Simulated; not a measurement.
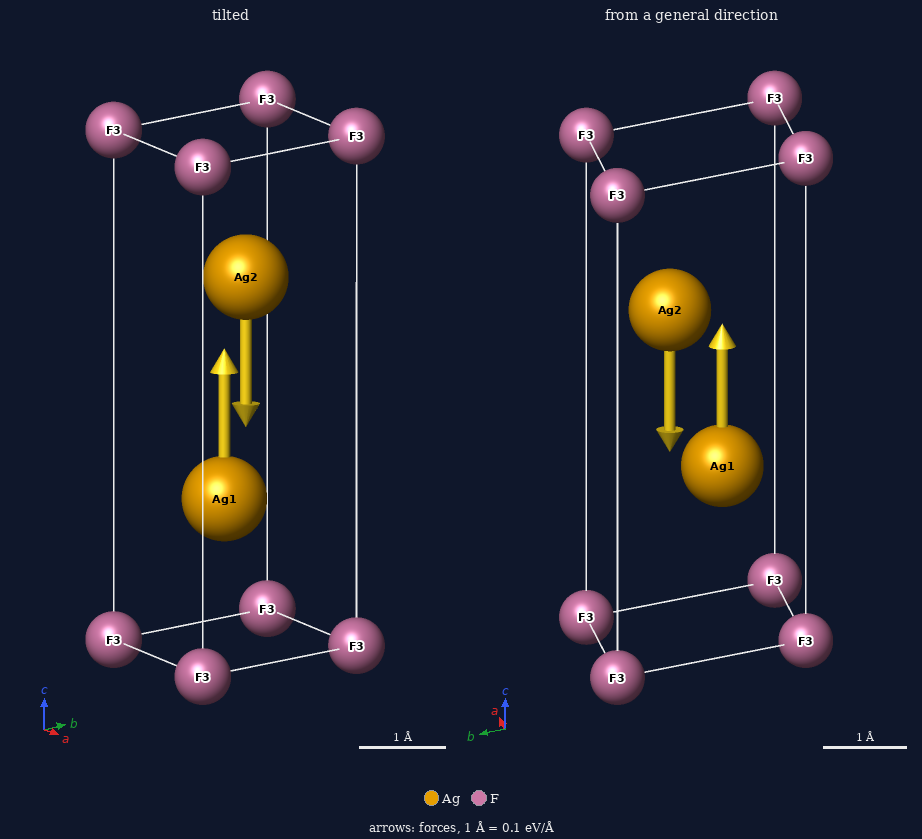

This spheres-only model is shown slightly off an axis and from a general direction. The lines enclose the simulation cell; boundary atoms appear with their images. The arrows are the computed forces on the atoms.

System: Ag2F. Theory: DFT PBE+D3(BJ), scalar-relativistic, plane waves, PAW. Numerical settings: plane-wave cutoff 420 eV, the zone sampled with 21×21×10 points, Gaussian smearing of 0.15 eV, no spin polarisation.

### Judging by the arrows, is the geometry relaxed?

No. The atoms still feel forces of up to about 0.13 eV/Å, above a usual threshold of 0.01 to 0.03 eV/Å.

### Where does the largest force act?

Ag1 and Ag2, about 0.13 eV/Å.

Origin of the cell: a structure as deposited in the Crystallography Open Database. The cell was then strained or its atoms displaced on purpose. A calculation with the program used it as input.

The PBE+D3(BJ) single point behind this (3 atoms in its input) took 21 s (wall time) on one thread (processor not recorded). Command: `dft run input.yaml --threads 1 --pin off --max-ram 1228MiB --backend cpu --events-out ev --progress --plain --runs-dir out`. The program was a development build.
